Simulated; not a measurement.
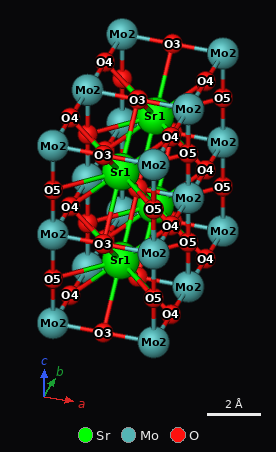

This is the input geometry for a relaxation of solid SrMoO₃ (set up in Pm-3m). Style: ball-and-stick. Shown: the cell of the calculation, repeated 1 × 2 × 2 with one cell outlined, from a free direction.

Computed with DFT PBE+U, scalar-relativistic, plane waves, PAW.

Input
```yaml
crystal:
  lattice:
    - [4.080579, 0.0, 0.0]
    - [0.0, 4.080579, 0.0]
    - [0.0, 0.0, 4.080579]
  atoms:
    - { symbol: Sr, position: [0.5, 0.5, 0.5] }
    - { symbol: Mo, position: [0.0, 0.0, 0.0], spin: 1.35 }
    - { symbol: O, position: [0.5, 0.0, 0.0] }
    - { symbol: O, position: [0.0, 0.5, 0.0] }
    - { symbol: O, position: [0.0, 0.0, 0.5] }
basis:
  ecutwfc: 420
kpoints:
  mp_grid: { grid: [10, 10, 10] }
hamiltonian:
  xc: pbe
  hubbard: { sites: [{ species: Mo, l: d, u_eff: 4.38 }] }
scf:
  occupations: { method: gaussian, width: 0.1 }
output:
  forces: true
  stress: true
  eigenvalues: true
  populations: true
magnetization:
  spin_polarized: true
relax:
  adjacent_minimum: "off"
  f_tol: 0.005
  max_steps: 80
  cell: { stress_tol: 0.05 }
```

Run as
```bash
dft run input.yaml --threads 2 --pin off --max-ram 5120MiB --backend cpu --events-out ev --progress --plain --runs-dir out
```

**What does the optimiser find from here?**

Over 3 accepted moves (5 points after the start) the energy falls by 3.0 meV per atom. All forces vanish by symmetry, so only the cell relaxes. Pressure: −3.33 GPa at the start and 0.00 GPa at the end. The SCF was repeated twice at an unchanged geometry on a basis and grid sized afresh for the cell, which shifted the energy by 0.8 meV per atom at most. The atoms keep their places relative to the cell (all moves are under 0.005 Å). Cell: a = b = c 4.081 → 4.052 Å (−0.7 %). Volume −2.1 %. Near-neighbour distances that change, for instance: Sr1–O3 2.885 → 2.865 Å, Mo2–O3 2.040 → 2.026 Å. The space group stays Pm-3m (No. 221).

Step by step:

| step | E − E(0), meV/atom | pressure, GPa | volume, Å³/atom | note |
| --- | --- | --- | --- | --- |
| 0 | 0.00 | -3.33 | 13.589 |  |
| 1 | -3.90 | 0.65 | 13.259 |  |
| 2 | -3.83 | -0.02 | 13.312 |  |
| 3 | -3.06 | -0.13 | 13.312 | same geometry, new basis |
| 4 | -3.10 | 0.00 | 13.301 |  |
| 5 | -3.04 | 0.00 | 13.301 | same geometry, new basis |

Timing: the PBE+U cell relaxation behind this (5 atoms in its input) took 38 s of wall time on 2 threads of Arm Neoverse V2, with a peak memory of 0.57 GiB. The host was shared, and the program was a development build.
